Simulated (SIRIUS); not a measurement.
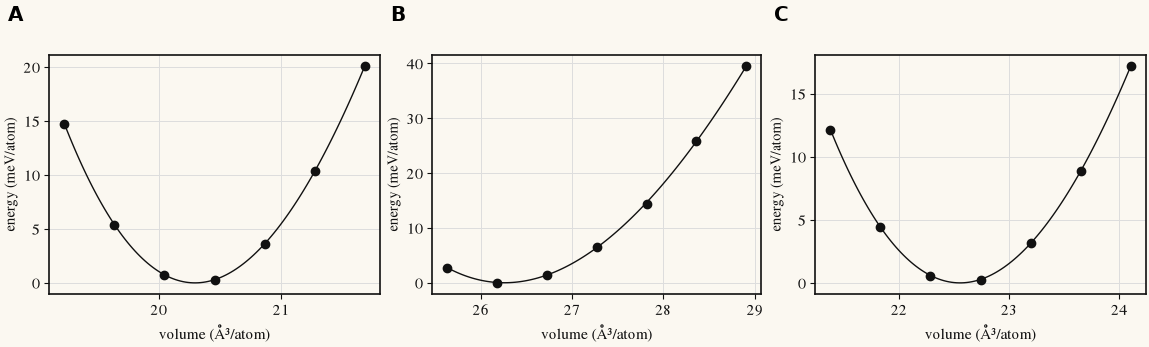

Each panel shows the energy against volume for one of these solids: MgS, F-43m (No. 216); P, Cmce (No. 64); SnSe, Fm-3m (No. 225).

How it was computed, with SIRIUS 7.12.0: all-electron LAPW DFT, no spin polarisation; energies at scaled volumes of the given cell, shape and fractions fixed, counted from the fit's minimum, third-order Birch-Murnaghan fit. Level: PBEsol.

> Match the panels to the solids.

A is P (energy from 0.30 meV/atom to 20.08 meV/atom, V0 20.3 Å³/atom, B0 76.4 GPa); B is SnSe (energy from −0.02 meV/atom to 39.50 meV/atom, V0 26.26 Å³/atom, B0 56.5 GPa); C is MgS (energy from 0.23 meV/atom to 17.18 meV/atom, V0 22.55 Å³/atom, B0 57.8 GPa).

For P, limits of the calculation: the atomic fractions, and in a volume scan the shape, are frozen while scaling, which makes layered, chain and framework solids too stiff.

Run times: 3 timed runs behind this (PBEsol equation of state; inputs of 2 to 4 atoms) took 5 to 66 min of wall time each, on 1 to 2 threads of various AMD EPYC, Arm Neoverse and Intel Xeon processors. The hosts were shared with other jobs, which can slow a run.
